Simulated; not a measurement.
Al

```
Al
1.0
     3.84928    0.00000    0.00036
     0.00000    3.84928    0.00000
    -1.92445    0.00000    2.09080
Al
2
Direct
  0.00000 0.00000 0.00000
  0.50000 0.50000 0.00000
```

Space group I4/mmm; a cell that goes back to a database of computed crystals (as listed there, or changed since), not necessarily the ambient phase; computed pressure about 3 GPa in this cell.

The calculation used an electronic-structure code, DFT r2SCAN, scalar-relativistic, plane waves, PAW.

Q: Predict the valence pseudo-density and electron localisation function between the atoms.

A: Al–Al (2.72 Å): ρ is about 0.23 e/Å³ halfway; the ELF peaks at about 0.70 between the atoms.
Al–Al (2.84 Å): ρ at the midpoint is about 0.21 e/Å³; the ELF is about 0.60 at the midpoint.

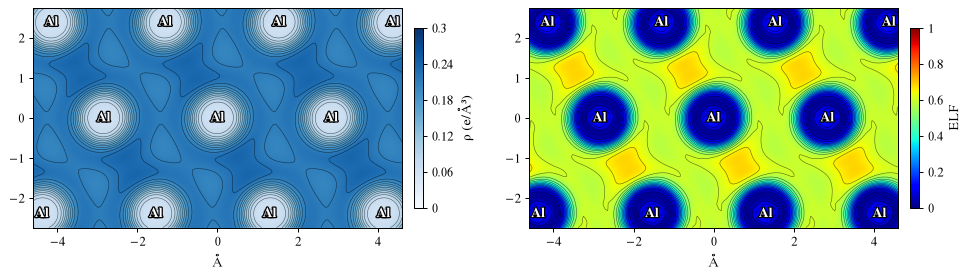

Computed valence pseudo-density and electron localisation function on the (11̄0) plane of the calculation cell, in this order. 

The density is the valence pseudo-density of a PAW calculation; it isn't the true density close to the nuclei.

Timing: the r2SCAN cell relaxation behind this (2 atoms in its input) took 10 s (wall time) on 8 threads of Arm Neoverse N1, with a peak memory of 0.56 GiB. The host was shared, so the time is rough. The program was a development build.
